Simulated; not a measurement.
## Geometry relaxation, with input and output: In₁₂N₁₃F₃ (part 1 of 3)

- system: In₁₂N₁₃F₃ (slab, 28 atoms in the cell)
- method: DFT PBE+D3(BJ), scalar-relativistic, plane waves, PAW, no spin polarisation

The structure derives from an entry of the Crystallography Open Database. The input holds or restrains some coordinates. Forces given for the steps count only the free coordinates. It belongs to a series of runs on one base structure; here: 1 NF3 a cell, flat, over a bridge In-In site.

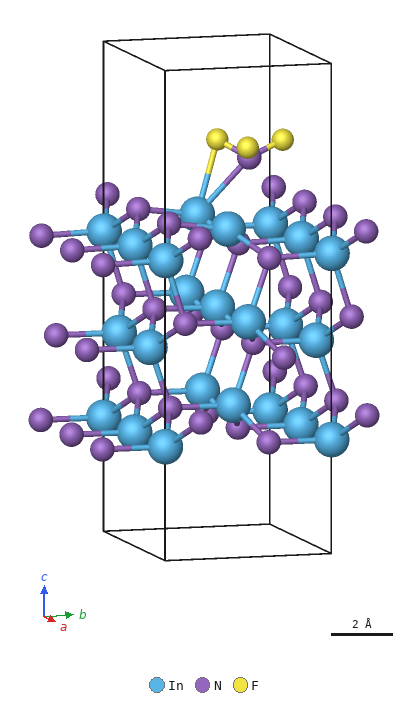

*The starting structure (ball-and-stick view of the cell of the calculation, with the vacuum cut short, seen slightly off an axis; bonded neighbours outside the cell are drawn too). An atom can appear more than once, as a periodic image.*

Input:
```yaml
crystal:
  lattice:
    - [7.1108223448, 0.0, 0.0]
    - [0.0, 5.7468700892, 0.0]
    - [0.0, 0.0, 25.6930115911]
  atoms:
    - { symbol: In, position: [0.5, 0.0018642791, 0.3113687148] }
    - { symbol: In, position: [0.0, 0.0018642791, 0.3113687148] }
    - { symbol: "N", position: [0.5, 0.6231357209, 0.3113687148] }
    - { symbol: "N", position: [0.0, 0.6231357209, 0.3113687148] }
    - { symbol: In, position: [0.75, 0.5018642791, 0.3513157174] }
    - { symbol: In, position: [0.25, 0.5018642791, 0.3513157174] }
    - { symbol: "N", position: [0.75, 0.1231357209, 0.3513157174] }
    - { symbol: "N", position: [0.25, 0.1231357209, 0.3513157174] }
    - { symbol: In, position: [0.75, 0.0018642791, 0.4312097224] }
    - { symbol: In, position: [0.25, 0.0018642791, 0.4312097224] }
    - { symbol: "N", position: [0.75, 0.6231357209, 0.4312097224] }
    - { symbol: "N", position: [0.25, 0.6231357209, 0.4312097224] }
    - { symbol: In, position: [0.0, 0.500036022, 0.4691952939] }
    - { symbol: In, position: [0.5, 0.500036022, 0.4691952939] }
    - { symbol: "N", position: [0.0, 0.1218403102, 0.4703047332] }
    - { symbol: "N", position: [0.5, 0.1218403102, 0.4703047332] }
    - { symbol: In, position: [0.0, 0.0039741065, 0.5537602545] }
    - { symbol: In, position: [0.5, 0.0039741065, 0.5537602545] }
    - { symbol: "N", position: [0.0, 0.6272779732, 0.5512529532] }
    - { symbol: "N", position: [0.5, 0.6272779732, 0.5512529532] }
    - { symbol: In, position: [0.25, 0.4717087728, 0.5807782379] }
    - { symbol: In, position: [0.75, 0.4717087728, 0.5807782379] }
    - { symbol: "N", position: [0.25, 0.1167307476, 0.5909930223] }
    - { symbol: "N", position: [0.75, 0.1167307476, 0.5909930223] }
    - { symbol: F, position: [0.242325252, 0.5948340979, 0.6769502482] }
    - { symbol: "N", position: [0.375, 0.7378414397, 0.6571588742] }
    - { symbol: F, position: [0.3412494261, 0.9515284892, 0.6769502482] }
    - { symbol: F, position: [0.5414253219, 0.6671617319, 0.6769502482] }
basis:
  ecutwfc: 420
kpoints:
  mp_grid: { grid: [3, 3, 1] }
hamiltonian:
  xc: pbe
  dispersion: d3bj
scf:
  occupations: { method: gaussian, width: 0.1 }
output:
  forces: true
  eigenvalues: true
  write_density: true
  write_potential: true
  elf: true
  volumetric_format: npy
relax:
  adjacent_minimum: "off"
  f_tol: 0.04
  max_steps: 100
  constraints: [{ sites: [0, 1, 2, 3, 4, 5, 6, 7, 8, 9, 10, 11] }]
efield:
  axis: 3
  dipole_correction: true
  ramp_width: 0.04
```

Launched with:
```bash
dft run input.yaml --threads 4 --pin off --max-ram 10240MiB --backend cpu --events-out ev --progress --plain --runs-dir out
```

What the program printed:
```
Engine: dft, aarch64-unknown-linux-gnu
Pseudopotentials: kind: paw
Pseudopotential: In, paw, valence charge 13, recommended cutoff 420 eV (normal), In.paw
Pseudopotential: N, paw, valence charge 5, recommended cutoff 420 eV (normal), N.paw
Pseudopotential: F, paw, valence charge 7, recommended cutoff 420 eV (normal), F.paw
Functional definition: PBE
  parameter kappa = 0.804
  parameter beta = 0.06672455060314922
  exchange = pbe_x(kappa = kappa, mu = beta*pi^2/3)
  correlation = pbe_c(beta = beta)
Crystal: 28 atoms, lattice volume = 1049.944 Å³
Basis set: ecut = 420 eV, 20545 PW (Γ), exchange–correlation on 96×80×360 points (8 copies of the dense FFT grid, shifted against one another)
Bands: 149, of which v1, the nominal top of the filled ones, is band 121 counted from 1 (120 counted from 0)
Symmetry: 1 space group operations
Space group: P1 (ITA 1), of the structure as read, at distance tolerance 1.0e-4 Å
k-points: 5 of 9 (time reversal used)
Non-local potential: In, projectors of the file, l = 0: 2, l = 1: 2, l = 2: 2, l = 3: 2
Non-local potential: N, projectors of the file, l = 0: 2, l = 1: 2, l = 2: 1
Non-local potential: F, projectors of the file, l = 0: 2, l = 1: 2, l = 2: 1
PAW form: soft (Blöchl's): semilocal exchange-correlation on the pseudo side does not see the compensation charge
PAW one-centre angular grid: In, 590 points (default); XC on 64 Gauss nodes
PAW one-centre angular grid: N, 110 points (default); XC on 64 Gauss nodes
PAW one-centre angular grid: F, 110 points (default); XC on 64 Gauss nodes
Initial density: superposition of atomic densities (neutral atoms: chi_scale 0, normalization atom), corrected by the library's trained network
Initial wavefunctions: pseudopotential atomic-orbital guess
Functional: x = pbe(κ = 0.804, μ = 0.2195149727645171), c = pbe(β = 0.06672455060314922)
SCF iter   1: F=—  HF=-74579.470030 eV  |F-HF|=—  |Δ(HF+E_count)|=         —  Δρ=3.70e-3  dr2=3.17e-1  ethr=1.77e-3  p=-0.103 e·Å  D=-1.78e-2 V/Å  ΔV_dip=0.46 eV  dr2_dipole=1.21e-1  V_vac-E_F(+/−)=5.08/4.62 eV  ⟨swp⟩=6.6  Hψ=3066  notcnv=0  defer=50
efield: sawtooth ramp at fractional position 0.9742 (placed from the atoms, in the widest stretch of the axis that holds none; the zero of the levels goes with the place), width 0.0400; the density the first Hamiltonian is built on has a dipole p = -0.103 e·Å; the dipole correction subtracts the counter field D = -1.78e-2 V/Å, which shifts the + side's vacuum level by +0.46 eV against the − side's; the planar-averaged density in the ramp window peaks in size at 2.0e-6 e/Å³
preconditioner: auto → LDOS  [insulator: Δε(μ)=0.170 eV  Ē_g=14.168 eV  σ=0.100 eV  W_gap=0.77  n_scr=166 (ndim 8)  ℏωp=17.7 eV  f_vac=0.569  D(μ)=1.24/eV (n_scr^D=2)  ε∞_Penn≈2.6  β→1.0]
SCF iter   2: F=—  HF=-74579.440831 eV  |F-HF|=—  |Δ(HF+E_count)|=   2.92e-2  Δρ=4.07e-3  dr2=2.23e-1  ethr=1.31e-4  p=0.191 e·Å  D=3.29e-2 V/Å  ΔV_dip=-0.85 eV  dr2_dipole=4.87e-4  V_vac-E_F(+/−)=3.87/4.72 eV  ⟨swp⟩=3.0  Hψ=1510  notcnv=0  defer=111
SCF iter   3: F=—  HF=-74579.389190 eV  |F-HF|=—  |Δ(HF+E_count)|=   5.16e-2  Δρ=1.78e-3  dr2=4.26e-2  ethr=9.22e-5  p=0.121 e·Å  D=2.08e-2 V/Å  ΔV_dip=-0.53 eV  dr2_dipole=5.88e-3  V_vac-E_F(+/−)=4.13/4.66 eV  ⟨swp⟩=2.0  Hψ=1497  notcnv=0  defer=104
SCF iter   4: F=—  HF=-74579.381924 eV  |F-HF|=—  |Δ(HF+E_count)|=   7.27e-3  Δρ=7.68e-4  dr2=7.84e-3  ethr=1.76e-5  p=0.130 e·Å  D=2.24e-2 V/Å  ΔV_dip=-0.58 eV  dr2_dipole=1.87e-3  V_vac-E_F(+/−)=4.10/4.68 eV  ⟨swp⟩=2.0  Hψ=1272  notcnv=0  defer=104
SCF iter   5: F=—  HF=-74579.380605 eV  |F-HF|=—  |Δ(HF+E_count)|=   1.32e-3  Δρ=2.22e-4  dr2=1.77e-3  ethr=3.24e-6  p=0.138 e·Å  D=2.39e-2 V/Å  ΔV_dip=-0.61 eV  dr2_dipole=5.34e-4  V_vac-E_F(+/−)=4.07/4.69 eV  ⟨swp⟩=2.0  Hψ=1212  notcnv=0  defer=105
SCF iter   6: F=—  HF=-74579.380624 eV  |F-HF|=—  |Δ(HF+E_count)|=   1.90e-5  Δρ=1.27e-4  dr2=3.49e-4  ethr=7.30e-7  p=0.142 e·Å  D=2.45e-2 V/Å  ΔV_dip=-0.63 eV  dr2_dipole=8.01e-5  V_vac-E_F(+/−)=4.06/4.69 eV  ⟨swp⟩=2.0  Hψ=911  notcnv=0  defer=105
SCF iter   7: F=—  HF=-74579.380667 eV  |F-HF|=—  |Δ(HF+E_count)|=   4.32e-5  Δρ=6.68e-5  dr2=5.34e-5  ethr=1.44e-7  p=0.143 e·Å  D=2.46e-2 V/Å  ΔV_dip=-0.63 eV  dr2_dipole=9.98e-6  V_vac-E_F(+/−)=4.06/4.70 eV  ⟨swp⟩=2.0  Hψ=1245  notcnv=0  defer=105
SCF iter   8: F=-74579.380690 eV  HF=-74579.380687 eV  |F-HF|=2.55e-6  |Δ(HF+E_count)|=   1.96e-5  Δρ=2.65e-5  dr2=6.33e-6  ethr=1.65e-8  p=0.144 e·Å  D=2.47e-2 V/Å  ΔV_dip=-0.64 eV  dr2_dipole=5.82e-7  V_vac-E_F(+/−)=4.06/4.70 eV  ⟨swp⟩=23.8  Hψ=8558  notcnv=0
SCF 1 converged in 8 iterations: F = -74579.380690 eV  dr2 = 6.33e-6
  greatest PAW one-centre occupation: 0.985 electrons in one spin orbital (limit 2), on the In atom at site 20 (counted from 0), in its partial waves of l = 2
relax step   1: F+E_penalty+E_count = -74579.38068960 eV  Δ(F+E_penalty+E_count) = +0.000e0 eV  max|allowed force component| = 3.319e0 eV/Å  Δτ_max = 0.0000 Å  (8 SCF iters, dr2 threshold 4.00e-5 eV, accepted)
Initial density: handed on by an earlier stage of this run
Initial wavefunctions: those handed on with the density
iter 1 solved again at ethr=1.24e-4 eV; its pass at ethr=3.10e-3 eV (dr2=3.01e-1 eV) is discarded
SCF iter   1: F=—  HF=-74579.848482 eV  |F-HF|=—  |Δ(HF+E_count)|=         —  Δρ=1.37e-2  dr2=3.01e-1  ethr=1.24e-4  p=0.144 e·Å  D=2.47e-2 V/Å  ΔV_dip=-0.64 eV  dr2_dipole=6.95e-3  V_vac-E_F(+/−)=4.07/4.71 eV  ⟨swp⟩=1.0  Hψ=3249  notcnv=0  defer=99
efield: sawtooth ramp at fractional position 0.9742 (handed on by an earlier solve), width 0.0400; the density the first Hamiltonian is built on has a dipole p = 0.144 e·Å; the dipole correction subtracts the counter field D = 2.47e-2 V/Å, which shifts the + side's vacuum level by -0.64 eV against the − side's; the planar-averaged density in the ramp window peaks in size at 2.3e-6 e/Å³
preconditioner: auto → LDOS  [metal: Δε(μ)=0.085 eV  Ē_g=13.848 eV  σ=0.100 eV  W_gap=0.45  n_scr=166 (ndim 8)  ℏωp=17.6 eV  f_vac=0.569  D(μ)=2.14/eV (n_scr^D=4)  β→1.0]
SCF iter   2: F=—  HF=-74579.906984 eV  |F-HF|=—  |Δ(HF+E_count)|=   5.85e-2  Δρ=3.03e-3  dr2=7.71e-2  ethr=1.24e-4  p=0.017 e·Å  D=3.02e-3 V/Å  ΔV_dip=-0.08 eV  dr2_dipole=4.26e-8  V_vac-E_F(+/−)=4.62/4.69 eV  ⟨swp⟩=2.8  Hψ=1467  notcnv=0  defer=99
SCF iter   3: F=—  HF=-74579.901525 eV  |F-HF|=—  |Δ(HF+E_count)|=   5.46e-3  Δρ=3.10e-3  dr2=7.70e-2  ethr=3.19e-5  p=0.049 e·Å  D=8.46e-3 V/Å  ΔV_dip=-0.22 eV  dr2_dipole=1.23e-4  V_vac-E_F(+/−)=4.47/4.69 eV  ⟨swp⟩=3.0  Hψ=1492  notcnv=0  defer=102
SCF iter   4: F=—  HF=-74579.883895 eV  |F-HF|=—  |Δ(HF+E_count)|=   1.76e-2  Δρ=1.04e-3  dr2=8.46e-3  ethr=3.18e-5  p=0.054 e·Å  D=9.31e-3 V/Å  ΔV_dip=-0.24 eV  dr2_dipole=1.64e-8  V_vac-E_F(+/−)=4.45/4.69 eV  ⟨swp⟩=2.2  Hψ=1342  notcnv=0  defer=102
SCF iter   5: F=—  HF=-74579.881803 eV  |F-HF|=—  |Δ(HF+E_count)|=   2.09e-3  Δρ=1.22e-4  dr2=2.14e-4  ethr=3.50e-6  p=0.054 e·Å  D=9.33e-3 V/Å  ΔV_dip=-0.24 eV  dr2_dipole=2.22e-5  V_vac-E_F(+/−)=4.45/4.69 eV  ⟨swp⟩=2.2  Hψ=1343  notcnv=0  defer=100
SCF iter   6: F=-74579.881749 eV  HF=-74579.881763 eV  |F-HF|=1.42e-5  |Δ(HF+E_count)|=   4.05e-5  Δρ=4.80e-5  dr2=2.42e-5  ethr=4.13e-8  p=0.052 e·Å  D=8.94e-3 V/Å  ΔV_dip=-0.23 eV  dr2_dipole=1.67e-6  V_vac-E_F(+/−)=4.46/4.69 eV  ⟨swp⟩=21.2  Hψ=8154  notcnv=0
SCF 2 converged in 6 iterations: F = -74579.881749 eV  dr2 = 2.42e-5
  greatest PAW one-centre occupation: 0.984 electrons in one spin orbital (limit 2), on the In atom at site 5 (counted from 0), in its partial waves of l = 2
relax step   2: F+E_penalty+E_count = -74579.88174879 eV  Δ(F+E_penalty+E_count) = -5.011e-1 eV  max|allowed force component| = 1.044e0 eV/Å  Δτ_max = 0.1948 Å  (6 SCF iters, dr2 threshold 1.00e-4 eV, accepted)
[... from here on the SCF iterations and repeated set-up lines of each step are left out, up to the last step ...]
SCF 3 converged in 7 iterations: F = -74580.047752 eV  dr2 = 8.46e-6
relax step   3: F+E_penalty+E_count = -74580.04775245 eV  Δ(F+E_penalty+E_count) = -1.660e-1 eV  max|allowed force component| = 6.259e-1 eV/Å  Δτ_max = 0.1948 Å  (7 SCF iters, dr2 threshold 6.82e-5 eV, accepted)
SCF 4 converged in 7 iterations: F = -74580.136141 eV  dr2 = 1.35e-5
relax step   4: F+E_penalty+E_count = -74580.13614105 eV  Δ(F+E_penalty+E_count) = -8.839e-2 eV  max|allowed force component| = 2.928e-1 eV/Å  Δτ_max = 0.1946 Å  (7 SCF iters, dr2 threshold 3.88e-5 eV, accepted)
SCF 5 converged in 7 iterations: F = -74580.182356 eV  dr2 = 1.79e-5
relax step   5: F+E_penalty+E_count = -74580.18235591 eV  Δ(F+E_penalty+E_count) = -4.621e-2 eV  max|allowed force component| = 3.061e-1 eV/Å  Δτ_max = 0.2000 Å  (7 SCF iters, dr2 threshold 1.88e-5 eV, accepted)
SCF 6 converged in 7 iterations: F = -74580.208177 eV  dr2 = 4.47e-6
relax step   6: F+E_penalty+E_count = -74580.20817658 eV  Δ(F+E_penalty+E_count) = -2.582e-2 eV  max|allowed force component| = 3.969e-1 eV/Å  Δτ_max = 0.1907 Å  (7 SCF iters, dr2 threshold 2.05e-5 eV, accepted)
SCF 7 converged in 7 iterations: F = -74580.226776 eV  dr2 = 3.65e-6
relax step   7: F+E_penalty+E_count = -74580.22677650 eV  Δ(F+E_penalty+E_count) = -1.860e-2 eV  max|allowed force component| = 1.112e-1 eV/Å  Δτ_max = 0.2000 Å  (7 SCF iters, dr2 threshold 1.00e-4 eV, accepted)
SCF 8 converged in 10 iterations: F = -74580.240574 eV  dr2 = 1.68e-8
relax step   8: F+E_penalty+E_count = -74580.24057417 eV  Δ(F+E_penalty+E_count) = -1.380e-2 eV  max|allowed force component| = 1.034e-1 eV/Å  Δτ_max = 0.1950 Å  (10 SCF iters, accepted)
SCF 9 converged in 10 iterations: F = -74580.251419 eV  dr2 = 5.35e-8
relax step   9: F+E_penalty+E_count = -74580.25141937 eV  Δ(F+E_penalty+E_count) = -1.085e-2 eV  max|allowed force component| = 1.949e-1 eV/Å  Δτ_max = 0.1907 Å  (10 SCF iters, accepted)
SCF 10 converged in 7 iterations: F = -74580.256534 eV  dr2 = 2.48e-6
relax step  10: F+E_penalty+E_count = -74580.25653410 eV  Δ(F+E_penalty+E_count) = -5.115e-3 eV  max|allowed force component| = 2.054e-1 eV/Å  Δτ_max = 0.1670 Å  (7 SCF iters, dr2 threshold 3.29e-5 eV, accepted)
SCF 11 converged in 6 iterations: F = -74580.261142 eV  dr2 = 5.27e-6
relax step  11: F+E_penalty+E_count = -74580.26114247 eV  Δ(F+E_penalty+E_count) = -4.608e-3 eV  max|allowed force component| = 1.013e-1 eV/Å  Δτ_max = 0.0729 Å  (6 SCF iters, dr2 threshold 4.22e-5 eV, accepted)
SCF 12 converged in 7 iterations: F = -74580.263196 eV  dr2 = 6.60e-7
relax step  12: F+E_penalty+E_count = -74580.26319602 eV  Δ(F+E_penalty+E_count) = -2.054e-3 eV  max|allowed force component| = 3.938e-2 eV/Å  Δτ_max = 0.0813 Å  (7 SCF iters, dr2 threshold 2.50e-6 eV, accepted)
SCF 13 converged in 4 iterations: F = -74580.263196 eV  dr2 = 2.61e-8
relax step  13: F+E_penalty+E_count = -74580.26319630 eV  Δ(F+E_penalty+E_count) = -2.842e-7 eV  max|allowed force component| = 4.017e-2 eV/Å  Δτ_max = 0.0000 Å  (4 SCF iters, accepted)
SCF 14 converged in 8 iterations: F = -74580.263549 eV  dr2 = 4.64e-8
relax step  14: F+E_penalty+E_count = -74580.26354858 eV  Δ(F+E_penalty+E_count) = -3.523e-4 eV  max|allowed force component| = 1.842e-2 eV/Å  Δτ_max = 0.0369 Å  (8 SCF iters, accepted)
SCF 15 converged in 8 iterations: F = -74580.263824 eV  dr2 = 2.30e-8
relax step  15: F+E_penalty+E_count = -74580.26382407 eV  Δ(F+E_penalty+E_count) = -2.755e-4 eV  max|allowed force component| = 2.731e-2 eV/Å  Δτ_max = 0.0411 Å  (8 SCF iters, accepted)
SCF 16 converged in 10 iterations: F = -74580.264117 eV  dr2 = 2.24e-10
relax step  16: F+E_penalty+E_count = -74580.26411726 eV  Δ(F+E_penalty+E_count) = -2.932e-4 eV  max|allowed force component| = 4.672e-2 eV/Å  Δτ_max = 0.0692 Å  (10 SCF iters, accepted)
SCF 17 converged in 9 iterations: F = -74580.264313 eV  dr2 = 2.25e-9
relax step  17: F+E_penalty+E_count = -74580.26431310 eV  Δ(F+E_penalty+E_count) = -1.958e-4 eV  max|allowed force component| = 5.029e-2 eV/Å  Δτ_max = 0.0415 Å  (9 SCF iters, dr2 threshold 2.18e-6 eV, accepted)
SCF 18 converged in 7 iterations: F = -74580.264683 eV  dr2 = 3.43e-7
relax step  18: F+E_penalty+E_count = -74580.26468280 eV  Δ(F+E_penalty+E_count) = -3.697e-4 eV  max|allowed force component| = 4.933e-2 eV/Å  Δτ_max = 0.0956 Å  (7 SCF iters, dr2 threshold 2.53e-6 eV, accepted)
SCF 19 converged in 7 iterations: F = -74580.264856 eV  dr2 = 4.65e-8
relax step  19: F+E_penalty+E_count = -74580.26485559 eV  Δ(F+E_penalty+E_count) = -1.728e-4 eV  max|allowed force component| = 3.625e-2 eV/Å  Δτ_max = 0.0357 Å  (7 SCF iters, dr2 threshold 2.34e-6 eV, accepted)
SCF 20 converged in 3 iterations: F = -74580.264856 eV  dr2 = 1.26e-8
relax step  20: F+E_penalty+E_count = -74580.26485561 eV  Δ(F+E_penalty+E_count) = -2.480e-8 eV  max|allowed force component| = 3.627e-2 eV/Å  Δτ_max = 0.0000 Å  (3 SCF iters, accepted)
```

Run time: the PBE+D3(BJ) relaxation behind this (28 atoms in its input) took 11 min of wall time on 4 threads of Arm Neoverse V2, with a peak memory of 3.1 GiB. The host was shared, and the program was a development build.
